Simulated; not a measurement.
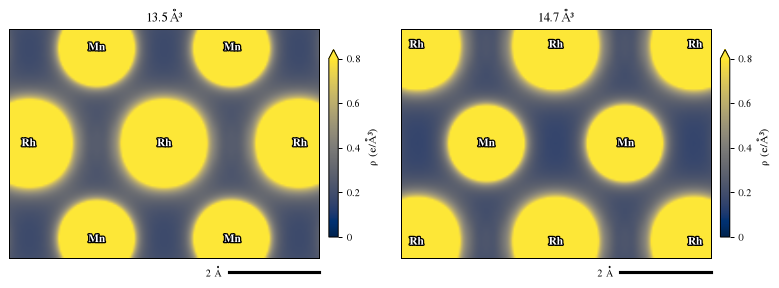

MnRh. The valence charge density (pseudo) of cells scaled evenly to different volumes (given per atom above each panel), on the (101) plane of each (indices in the axes of the cell below), at one length scale and on one colour scale.

Spin-polarised.

Theory: Kohn-Sham DFT of a periodic cell, PBE0, built-in PAW.

The largest cell:

```
Rh Mn
1.0
     3.08406    0.00000    0.00000
     0.00000    3.08406    0.00000
     0.00000    0.00000    3.08406
Rh Mn
1 1
Direct
  0.50000 0.50000 0.50000
  0.00000 0.00000 0.00000
```

| volume (Å³/atom) | Mn–Rh contact in the plane (Å) | ρ at its midpoint (e/Å³) | pressure (GPa) | largest moment (μB) | 
| --- | --- | --- | --- | --- |
| 13.54 | 2.601 | 0.340 | 13.8 | 4.05 | 
| 14.38 | 2.654 | ? | ? | ? | 
| 14.67 | 2.671 | 0.299 | 1.0 | 4.24 | 

### What values belong in the row with question marks?

Over the known rows ln ρ falls by 1.84 per Å of Mn–Rh distance (the line through the two), which gives 0.308 e/Å³ at 2.654 Å; the calculation gives 0.308 e/Å³. For the pressure, a straight line in volume between the neighbouring rows gives 4.3 GPa; the calculation gives 4.3. For the largest moment, a straight line in volume between the neighbouring rows gives 4.19 μB; the calculation gives 4.22.

Run times: 3 timed runs behind this (PBE0 single point; inputs of 2 atoms) took 95 s to 1.8 min of wall time each, on 2 threads of Intel Xeon at 2.5 GHz (Skylake/Cascade Lake). Launch command: `dft run input.yaml --threads 2 --pin off --max-ram 5632MiB --backend cpu --events-out ev --progress --plain --runs-dir out`. The hosts were shared with other jobs. The program was a development build.
